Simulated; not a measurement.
System: CaCl₂, space group Pnnm (No. 58).

Structure:
```cif
data_structure
_symmetry_space_group_name_H-M 'P 1'
_symmetry_Int_Tables_number 1
_cell_length_a 6.2510
_cell_length_b 6.4899
_cell_length_c 4.1528
_cell_angle_alpha 90.000
_cell_angle_beta 90.000
_cell_angle_gamma 90.000
_cell_volume 168.47
loop_
_atom_site_label
_atom_site_type_symbol
_atom_site_fract_x
_atom_site_fract_y
_atom_site_fract_z
_atom_site_occupancy
Ca1 Ca 0.00000 0.00000 0.00000 1
Ca2 Ca 0.50000 0.50000 0.50000 1
Cl1 Cl 0.27216 0.33251 0.00000 1
Cl2 Cl 0.72784 0.66749 0.00000 1
Cl3 Cl 0.77216 0.16749 0.50000 1
Cl4 Cl 0.22784 0.83251 0.50000 1
```

Input of one of the runs behind the figure:
```
crystal:
  lattice:
    - [6.24, 0.0, 0.0]
    - [0.0, 6.43, 0.0]
    - [0.0, 0.0, 4.2]
  atoms:
    - { symbol: Ca, position: [0.0, 0.0, 0.0] }
    - { symbol: Ca, position: [0.5, 0.5, 0.5] }
    - { symbol: Cl, position: [0.275, 0.325, 0.0] }
    - { symbol: Cl, position: [0.725, 0.675, 0.0] }
    - { symbol: Cl, position: [0.775, 0.175, 0.5] }
    - { symbol: Cl, position: [0.225, 0.825, 0.5] }
basis:
  ecutwfc: 500
kpoints:
  mp_grid: { grid: [4, 4, 6] }
hamiltonian:
  xc: r2scan
scf:
  occupations: { method: gaussian, width: 0.02 }
output:
  forces: true
  stress: true
  eigenvalues: true
relax:
  adjacent_minimum: "off"
  f_tol: 0.005
  max_steps: 80
  cell: { stress_tol: 0.05 }
```

Command:
```bash
dft run input.yaml --threads 1 --pin off --max-ram 2560MiB --backend cpu --events-out ev --progress --plain --runs-dir out
```

Calculation: third-order Birch-Murnaghan fit to density functional energies at scaled volumes of the given relaxed cell, shape and atoms relaxed at each volume (as far as symmetry leaves them free); energies count from the fitted minimum; plane waves with PAW datasets, Γ-centred k mesh. Level: r2SCAN, no spin polarisation.

- wave cutoff: 500 eV
- k mesh: 4×4×6
- occupations: Gaussian
- smearing width: 0.02 eV

Predict the energy above the minimum against volume. The volume takes the values 24.709, 25.552, 26.394, 27.236, 28.079, 28.921, 29.764, 30.887 Å³/atom.

A third-order Birch–Murnaghan fit gives V0 = 28.07 Å³/atom, B0 = 27.3 GPa and B′ = 4.1. The energy above the minimum is 42.9 meV/atom at volume 24.709 Å³/atom and 20.6 meV/atom at 30.887 Å³/atom; the lowest computed point is at volume 28.079 Å³/atom (0.4 meV/atom).

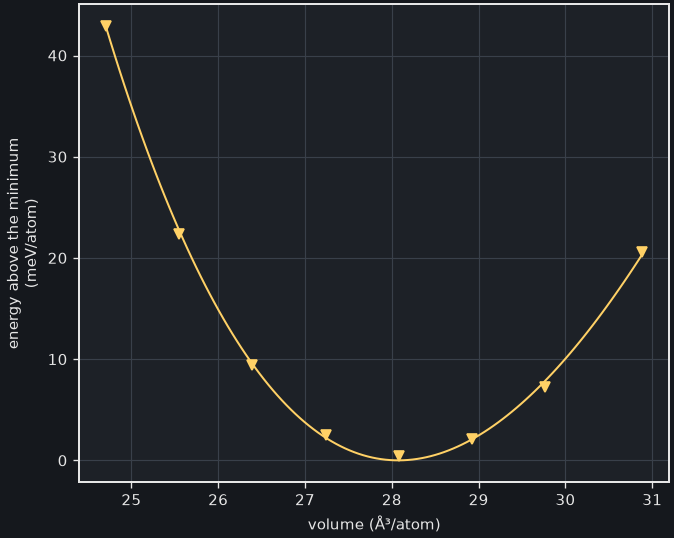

Wall times with 6 atoms in the input, where recorded: r2SCAN fixed-volume relaxation (7 runs), 98 s to 2.7 min each; r2SCAN cell relaxation, 2.6 min. They ran on one thread of Arm Neoverse V1. This isn't a like-for-like benchmark. The hosts were shared, so the times are rough. The program was a development build.
